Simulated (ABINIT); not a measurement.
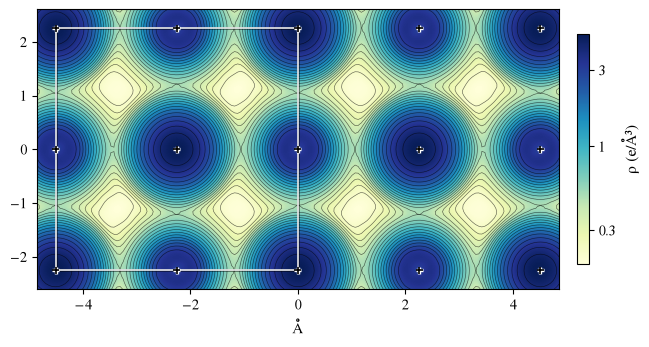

The valence charge density (pseudo) on a plane through atoms (crosses mark nuclei in the plane).

Computed with ABINIT 10.8.3, Kohn-Sham DFT of a periodic cell, PBE, JTH PAW PBE v2.0.

Candidates:
A. HfN, a = 4.51 Å, b = 4.51 Å, c = 4.51 Å, α = 90.00°, β = 90.00°, γ = 90.00°. Space group Fm-3m; computed pressure about 4 GPa in this cell.
B. HfTe2, a = 3.99 Å, b = 3.99 Å, c = 7.03 Å, α = 90.00°, β = 90.00°, γ = 120.00°. Space group P-3m1; a cell that goes back to a database of computed crystals (as listed there, or changed since), not necessarily the ambient phase.

**Which candidate gave the map?**

Candidate A: HfN on the (001) plane of the conventional cell, which holds Hf and N. Hf–N (2.26 Å): ρ at the midpoint is about 0.52 e/Å³. Hf–Hf (3.19 Å): ρ at the midpoint is about 0.18 e/Å³.

Time and hardware: of two timed runs behind this (PBE single point; inputs of 2 to 3 atoms), the shorter needed 12 s of wall time and the longer 18 s, on one thread of Arm Neoverse V1. Launch command: `abinit run.abi > log 2>&1`. The hosts were shared with other jobs, which can slow a run.
